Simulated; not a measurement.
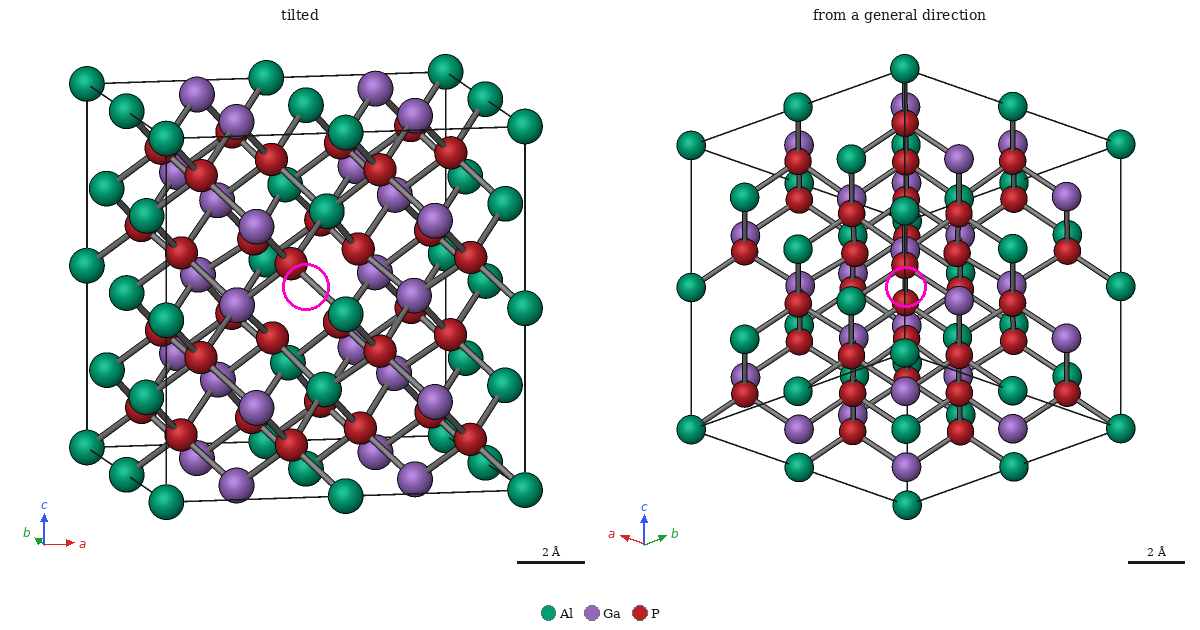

Structure drawing (ball-and-stick), viewed slightly off an axis and from a general direction. Lines trace the edges of the supercell. The host is AlGaP2, in a cell of 64 sites, and the cell carries a charge of -2. A ring marks the defect's site.

### Describe the defect.

An aluminium vacancy. Around the empty site lie four P at about 2.3 Å.

Computational set-up: DFT PBE, scalar-relativistic, plane waves, PAW, plane-wave cutoff 420 eV, the zone sampled with 1×1×1 points, Gaussian smearing of 0.01 eV, collinear spins.

### Does the calculation give a net moment?

Yes, a net moment of 1.0 μB per cell in this solution.

The atoms were relaxed in the host's cell with DFT PBE, scalar-relativistic, plane waves, PAW.

The PBE relaxation behind this (63 atoms in its input) took 51 s of wall time on 4 threads of Arm Neoverse V2, with a peak memory of 2.2 GiB. The machine was shared with other jobs. The program was a development build.
